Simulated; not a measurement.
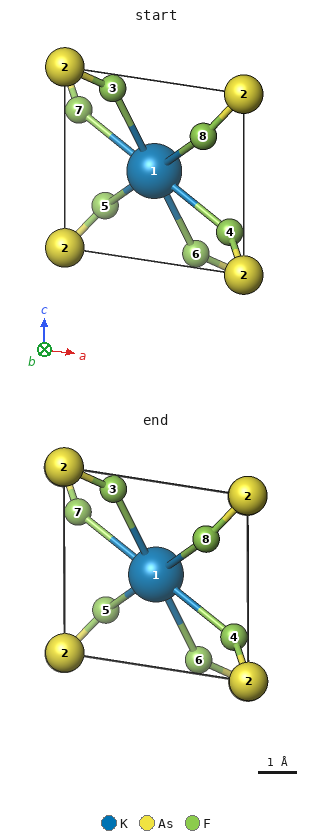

The structure of solid KAsF$_{6}$ (built on the database type) (coarse preliminary run) before (top) and after (bottom) a relaxation, at one scale.

A ball-and-stick model of the cell of the calculation, seen along the b axis.

Case: structure reported for this formula (R-3, No. 148).

These are results of an electronic-structure code, DFT PBE, scalar-relativistic, plane waves, PAW, not measurements. (plane-wave cutoff 420 eV; k-point mesh 6 × 6 × 6; occupations gaussian; smearing width 0.1 eV; no spin polarisation; cell and atoms relaxed; force threshold 0.04 eV/Å; at most 70 steps)

Describe what moved and what it gained.

The largest moves relative to the cell, 0.013 Å, are those of F3, F4, F5, F6, F7 and F8. F4 goes roughly along [1 1 2]. As and K stay in place. The volume changes by +8.3 %, with a = b = c 4.886 → 5.023 Å (+2.8 %), α 97.5° → 97.9°, β 97.5° → 97.9°, γ 97.5° → 97.9°. Among the contacts that change: K1–F3 2.876 → 2.960 Å, K1–F3 (another image) 2.975 → 3.032 Å, As2–F3 1.712 → 1.767 Å. The space group stays R-3 (No. 148). After 4 accepted moves (6 points after the start) the energy has fallen by 38.4 meV per atom. Largest force component: 1.4 eV/Å at the start, 0.002 eV/Å at the end. The pressure goes from 9.39 to 0.30 GPa. At 2 points the geometry stayed and the basis and grid were re-selected for the new cell (energy shift of 5.1 meV per atom at most each time).

The PBE cell relaxation behind this (8 atoms in its input) needed 72 s of wall time on one thread of Arm Neoverse V2, with a peak memory of 0.46 GiB. The command was `dft run input.yaml --threads 1 --pin off --max-ram 2560MiB --backend cpu --events-out ev --progress --plain --runs-dir out`. The host was shared with other jobs. The program was a development build.
